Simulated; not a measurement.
**SnO: density, localisation and related maps**

```xyz
16
Lattice="3.3550 0.0000 0.0000 0.0000 22.6964 0.0000 0.0000 0.0000 4.2220" Properties=species:S:1:pos:R:3 pbc="T T T"
Sn    0.8388    9.8271    2.1665
Sn    0.8388   21.1753    0.0555
Sn    0.8388    4.1530    2.1665
Sn    0.8388   15.5012    0.0555
Sn    2.5163   12.8693    2.1665
Sn    2.5163    1.5211    0.0555
Sn    2.5163   18.5434    2.1665
Sn    2.5163    7.1952    0.0555
O     0.8388    2.2199    3.1110
O     0.8388   13.5681    1.0000
O     0.8388    7.8940    3.1110
O     0.8388   19.2422    1.0000
O     2.5163   20.4765    3.1110
O     2.5163    9.1283    1.0000
O     2.5163   14.8024    3.1110
O     2.5163    3.4542    1.0000
```

Space group Ama2; a cell that goes back to a database of computed crystals (as listed there, or changed since), not necessarily the ambient phase; not relaxed (largest force 1.2 eV/Å).

Theory: DFT r2SCAN, scalar-relativistic, plane waves, PAW.

The density is the valence pseudo-density of a PAW calculation; it isn't the true density close to the nuclei.

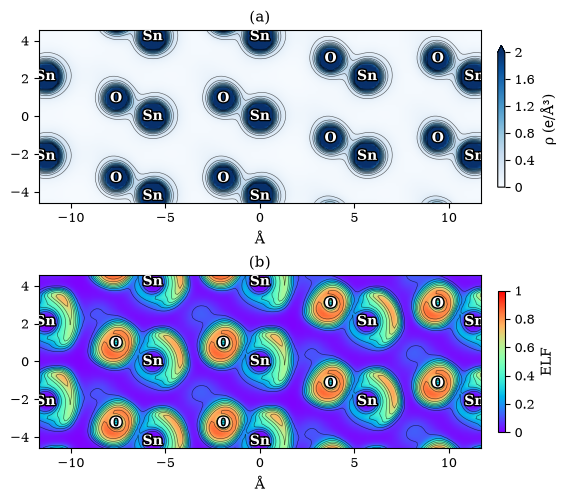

Figure 1. (a) valence electron density; (b) electron localisation function on the (100) plane of the conventional cell.

Question: What do the fields say about this system?

Answer: The plane passes through Sn and O nuclei.
Sn–O (2.15 Å): ρ is about 0.54 e/Å³ halfway; the ELF peaks at about 0.85 in the valence shell of O, 0.6 Å from its nucleus, and is about 0.20 at the midpoint (no localised pair shows between them).
Between the atoms the lowest density in this plane is 0.009 e/Å³.
The ELF also peaks beside O, away from the bonds: lone-pair regions.

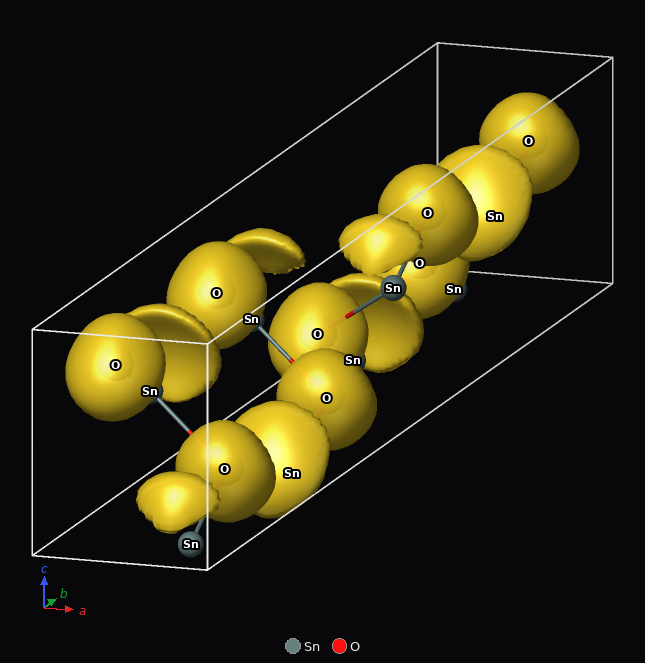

Figure 2. Isosurface of the electron localisation function at 0.65 (yellow), seen slightly off an axis. Only the valence region is drawn (cores and ρ < 0.01 e/Å³ removed). Sticks mark near contacts.

Question: Describe the localisation domains.

Answer: The surface consists of eight lobes on Sn, pointing away from the bonds (lone pairs) and eight regions wrapped around O (the valence shell of each), counted in one cell of 16 atoms. Any copies at cell faces, edges or corners count once.

Question: Does the calculation make it a metal, or give it a gap?

Answer: It is gapped, with a Kohn–Sham gap of 1.1 eV on the k-point mesh, an upper bound to the gap of this method.

Cost: the r2SCAN single point behind this (8 atoms in its input) needed 39 s on 2 threads of virtual AMD Turin (Zen 5), with a peak memory of 0.86 GiB. The command was `dft run input.yaml --threads 2 --pin off --max-ram 5120MiB --backend cpu --events-out ev --progress --plain --runs-dir out`. The host was shared, and the program was a development build.
